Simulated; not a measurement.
A periodic structure is given below.

```yaml
crystal:
  lattice:
    - [3.98653, -0.07660, -0.06561]
    - [-0.07660, 3.98653, -0.06561]
    - [-0.06561, -0.06561, 4.00863]
  atoms:
    - { symbol: Ru, position: [0.00000, 0.00000, 0.00000] }
    - { symbol: Ru, position: [0.50000, 0.50000, 0.00000] }
    - { symbol: Ru, position: [0.50000, 0.00000, 0.50000] }
    - { symbol: Ru, position: [0.00000, 0.50000, 0.50000] }
```

Q: Describe what this structure looks like.

A: The element is ruthenium. Strictly the space group is C2/m (No. 12, within 0.01 Å). It is a distorted form of a face-centred cubic structure, space group Fm-3m (No. 225) within 0.25 Å: face-centred cubic (Cu type). The cell holds four atoms. Around each Ru lie twelve Ru in a cuboctahedral arrangement at 2.77 to 2.87 Å. The bonds build a three-dimensional framework.

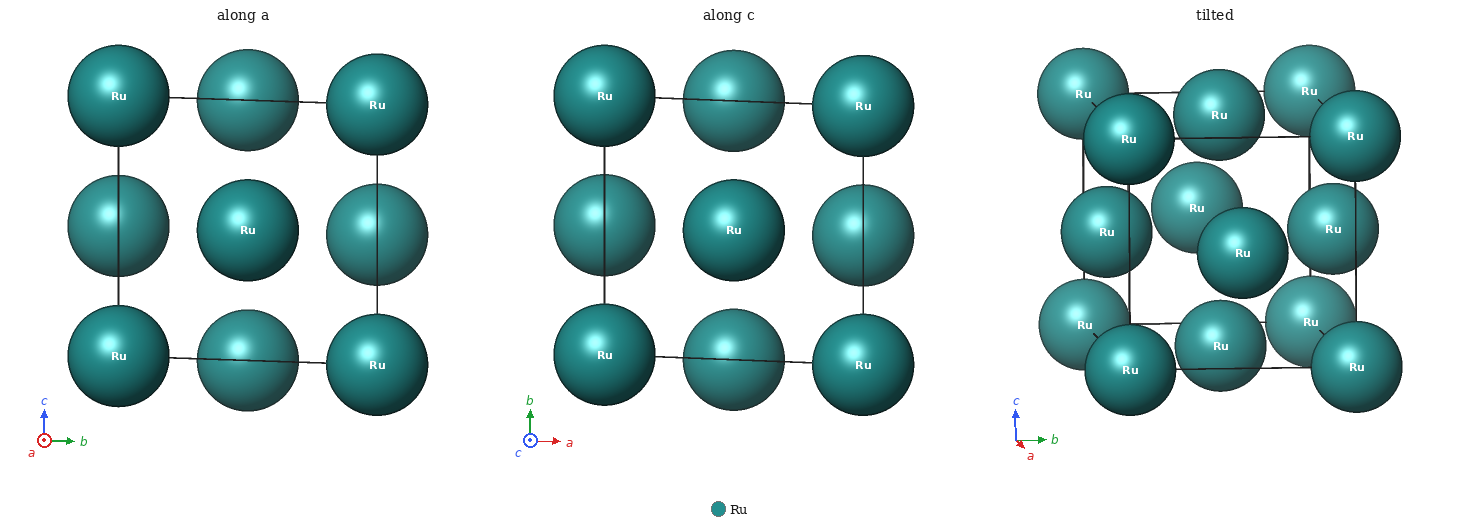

We look at a spheres-only model of the crystal along the a axis, along the c axis and slightly off an axis. One drawn cell (a repeat of the simulation cell) is framed, with atoms on its boundary repeated.

Its origin is a structure as deposited in the Crystallography Open Database. The cell was then strained or its atoms displaced on purpose. The program was used for an electronic-structure calculation on it.

At this level of theory the cell isn't at rest (stretched, at -38 GPa), so its distances can differ from those at equilibrium, the more so the softer the solid.

The PBEsol single point behind this took 25 s of wall time on one thread (processor not recorded). Launch command: `dft run input.yaml --threads 1 --pin off --max-ram 1331MiB --backend cpu --events-out ev --progress --plain --runs-dir out`. The program was a development build.
